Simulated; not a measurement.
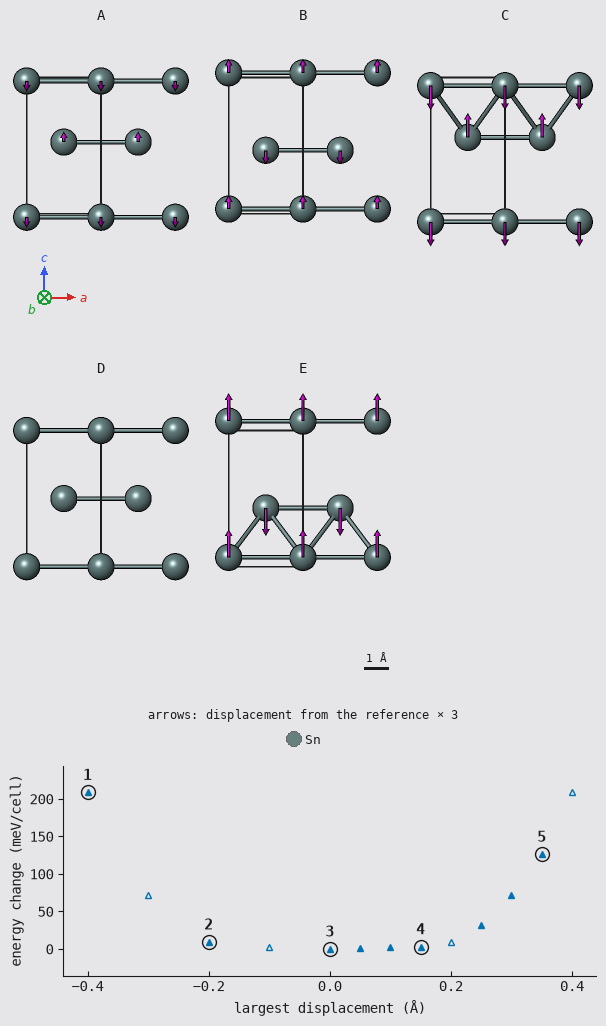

A scan of solid Sn (I4/mmm): a normal mode of wave vector (1/2, 1/2, 1/2) of the primitive cell, folded into a doubled cell, is frozen in with the cell fixed, the amplitude being the largest displacement of an atom. The frames are shuffled; the numbered points of the plot belong to them. Hollow markers are points alike by symmetry, not computed again. A ball-and-stick model of the cell of the calculation, repeated 2 × 3 × 1 with one cell outlined, seen along the b axis. Purple arrows: displacements from the reference.

Computed with DFT r2SCAN, scalar-relativistic, plane waves, PAW. Settings: plane-wave cutoff 500 eV; k-point mesh 16 × 16 × 8; occupations gaussian; smearing width 0.15 eV; no spin polarisation. Energies (free energies at the smearing named) are counted from the cell as listed in its source, which wasn't relaxed.

Match the frames to the points.

Answer. Point 1 is frame E (the amplitude −0.40 Å, 208.7 meV/cell); 2 is frame B (the amplitude −0.20 Å, 9.5 meV/cell); 3 is frame D (the amplitude 0.00 Å, 0.0 meV/cell); 4 is frame A (the amplitude 0.15 Å, 3.1 meV/cell); 5 is frame C (the amplitude 0.35 Å, 126.2 meV/cell). The harmonic wavenumber of the mode is 36 cm⁻¹, a stable vibration. The lowest computed point lies at the amplitude 0.00 Å (0.0 meV/cell). The well is symmetric. At the highest point the shortest interatomic distance is 3.09 Å, against 3.18 Å in the reference. The distortion takes the space group from I4/mmm to P4/nmm.

Wall time of the runs, where recorded: r2SCAN single point (9 runs, 2 atoms), 15 to 21 s each; r2SCAN phonon run, 91 s. They ran on 2 threads of Arm Neoverse V1. Launch command: `dft run input.yaml --threads 2 --pin off --max-ram 5120MiB --backend cpu --events-out ev --progress --plain --runs-dir out`. The times give a sense of scale, and aren't a controlled comparison. The hosts were shared with other jobs. The program was a development build.
